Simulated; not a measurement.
## Al$_{4}$Sb$_{4}$CF$_{2}$: single-point calculation (part 1 of 2)

- system: Al$_{4}$Sb$_{4}$CF$_{2}$ (slab, 22 atoms in the cell)
- method: DFT PBE, scalar-relativistic, plane waves, PAW, no spin polarisation

The structure derives from an entry of the Crystallography Open Database. It belongs to a series of runs on one base structure; here: the whole at its places in the relaxed adsorbed structure. Figures and captions count atoms from 1; the log counts them from 0 in places.

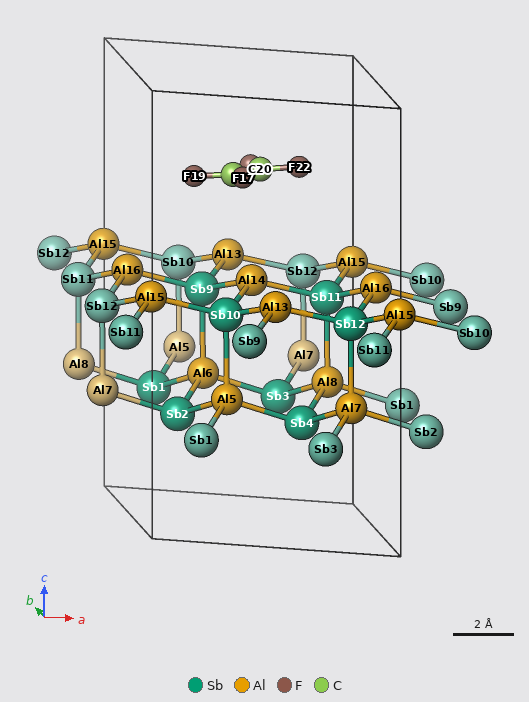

Figure 1. The structure as given in the input (ball-and-stick view of the cell of the calculation, with the vacuum cut short, seen slightly off an axis; neighbours outside the cell are drawn fainter; atoms are numbered from 1 in the order of the input).

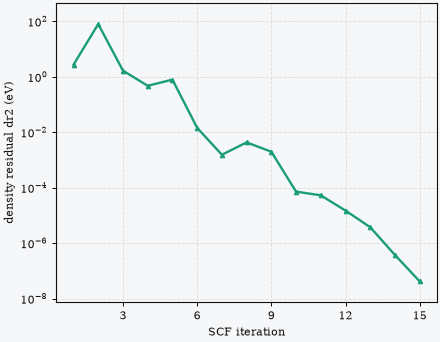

Figure 2. Convergence of the self-consistent field: density residual dr2 against the SCF iteration. The residual falls unevenly and jumps up by a factor of two or more 2 times on the way down.

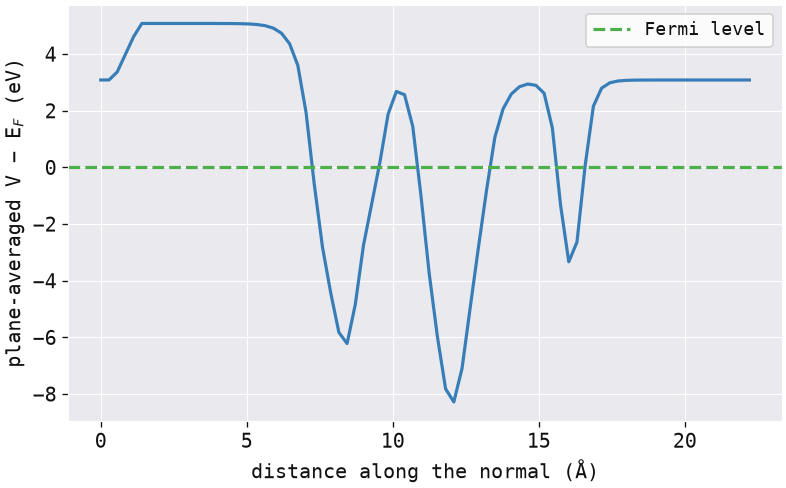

Figure 3. Plane average of the electrostatic potential energy of an electron across the cell, from the Fermi level. The vacuum level lies 3.08 eV above the Fermi level on the upper side and 5.08 eV on the lower.

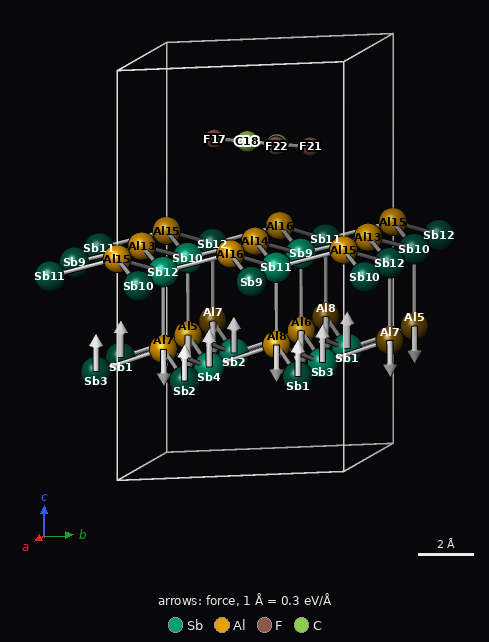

Figure 4. Forces on the atoms as white arrows (ball-and-stick view of the cell of the calculation, with the vacuum cut short, seen slightly off an axis; neighbours outside the cell are drawn fainter; atoms are numbered from 1 in the order of the input); the smallest are left out. The largest act on Al6 (0.45 eV/Å); Sb3, Sb4 (0.44 eV/Å); Al5, Al8 (0.43 eV/Å); Sb1 (0.43 eV/Å), among others. The geometry is not a stationary point of this energy.

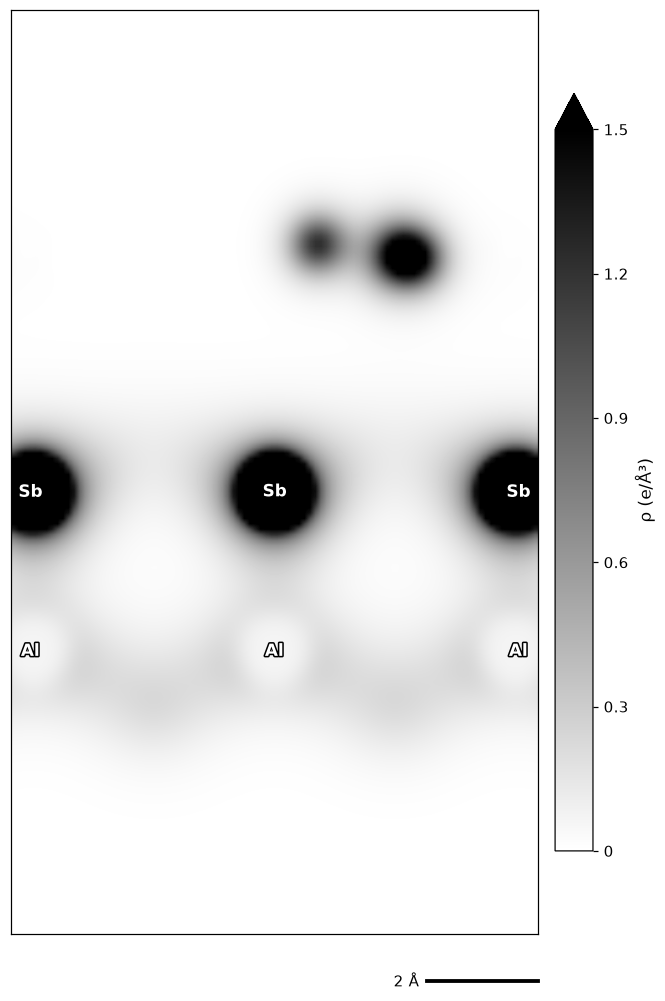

Figure 5. Valence electron density on the (100) plane of the calculation cell, a cut from vacuum to vacuum. The section cuts through Al and Sb sites. Al–Sb (2.87 Å): ρ is about 0.27 e/Å³ halfway. The density dies away to nearly zero in the vacuum. In a PAW calculation such maps are meaningful between the atoms, not at the nuclei.

The input that produced these results follows, with the program's output.

The input
```yaml
crystal:
  lattice:
    - [8.8027545633, 0.0, 0.0]
    - [-4.4013772816, 7.6234090751, 0.0]
    - [0.0, 0.0, 22.4921368773]
  atoms:
    - { symbol: Sb, position: [0.1666666667, 0.8333333333, 0.3556798557] }
    - { symbol: Sb, position: [0.1666666667, 0.3333333333, 0.3556798557] }
    - { symbol: Sb, position: [0.6666666667, 0.8333333333, 0.3556798557] }
    - { symbol: Sb, position: [0.6666666667, 0.3333333333, 0.3556798557] }
    - { symbol: Al, position: [0.3333333333, 0.1666666667, 0.3956239206] }
    - { symbol: Al, position: [0.3333333333, 0.6666666667, 0.3956239206] }
    - { symbol: Al, position: [0.8333333333, 0.1666666667, 0.3956239206] }
    - { symbol: Al, position: [0.8333333333, 0.6666666667, 0.3956239206] }
    - { symbol: Sb, position: [0.3279324383, 0.6640175548, 0.5232410871] }
    - { symbol: Sb, position: [0.328952141, 0.1649403556, 0.5236051193] }
    - { symbol: Sb, position: [0.8302746883, 0.6649741781, 0.5236610029] }
    - { symbol: Sb, position: [0.8308317364, 0.165881254, 0.5237153039] }
    - { symbol: Al, position: [0.4962009062, -0.0022043017, 0.5531235474] }
    - { symbol: Al, position: [0.4962109414, 0.4988866514, 0.5538905731] }
    - { symbol: Al, position: [-0.0041933064, -0.0020963708, 0.5554598276] }
    - { symbol: Al, position: [-0.0040227241, 0.4983208076, 0.5562507332] }
    - { symbol: F, position: [0.423061456, 0.3021859417, 0.7230909309] }
    - { symbol: C, position: [0.4115769112, 0.4455789805, 0.7159582392] }
    - { symbol: F, position: [0.2479303731, 0.4133598154, 0.7116987806] }
    - { symbol: C, position: [0.5512411135, 0.6070499682, 0.7148795098] }
    - { symbol: F, position: [0.5399619773, 0.7508863946, 0.7090598842] }
    - { symbol: F, position: [0.7144957524, 0.639050879, 0.720390446] }
basis:
  ecutwfc: 420
kpoints:
  mp_grid: { grid: [2, 2, 1] }
hamiltonian:
  xc: pbe
scf:
  occupations: { method: gaussian, width: 0.05 }
output:
  forces: true
  eigenvalues: true
  write_density: true
  volumetric_format: npy
efield:
  axis: 3
  dipole_correction: true
  ramp_width: 0.04
```

Launch command:
```bash
dft run input.yaml --threads 4 --pin off --max-ram 10240MiB --backend cpu --events-out ev --progress --plain --runs-dir out
```

What the program printed
```
Engine: dft, aarch64-unknown-linux-gnu
Pseudopotentials: kind: paw
Pseudopotential: Sb, paw, valence charge 15, recommended cutoff 420 eV (normal), Sb.paw
Pseudopotential: Al, paw, valence charge 3, recommended cutoff 420 eV (normal), Al.paw
Pseudopotential: F, paw, valence charge 7, recommended cutoff 420 eV (normal), F.paw
Pseudopotential: C, paw, valence charge 4, recommended cutoff 420 eV (normal), C.paw
Functional definition: PBE
  parameter kappa = 0.804
  parameter beta = 0.06672455060314922
  exchange = pbe_x(kappa = kappa, mu = beta*pi^2/3)
  correlation = pbe_c(beta = beta)
Crystal: 22 atoms, lattice volume = 1509.380 Å³
Basis set: ecut = 420 eV, 29481 PW (Γ), exchange–correlation on 120×120×320 points (8 copies of the dense FFT grid, shifted against one another)
Bands: 112, of which v1, the nominal top of the filled ones, is band 90 counted from 1 (89 counted from 0)
Symmetry: 1 space group operations
Space group: P1 (ITA 1), of the structure as read, at distance tolerance 1.1e-4 Å
k-points: 4
Non-local potential: Sb, projectors of the file, l = 0: 2, l = 1: 2, l = 2: 2, l = 3: 2
Non-local potential: Al, projectors of the file, l = 0: 2, l = 1: 2, l = 2: 1
Non-local potential: F, projectors of the file, l = 0: 2, l = 1: 2, l = 2: 1
Non-local potential: C, projectors of the file, l = 0: 2, l = 1: 2, l = 2: 1
PAW form: soft (Blöchl's): semilocal exchange-correlation on the pseudo side does not see the compensation charge
PAW one-centre angular grid: Sb, 590 points (default); XC on 64 Gauss nodes
PAW one-centre angular grid: Al, 110 points (default); XC on 64 Gauss nodes
PAW one-centre angular grid: F, 110 points (default); XC on 64 Gauss nodes
PAW one-centre angular grid: C, 110 points (default); XC on 64 Gauss nodes
Initial density: superposition of atomic densities (neutral atoms: chi_scale 0, normalization atom), corrected by the library's trained network
Initial wavefunctions: pseudopotential atomic-orbital guess
Functional: x = pbe(κ = 0.804, μ = 0.2195149727645171), c = pbe(β = 0.06672455060314922)
```

Run time: the PBE single point behind this (22 atoms in its input) took 15 s on 4 threads of Arm Neoverse V2, with a peak memory of 3.5 GiB. The host was shared with other jobs. The program was a development build.
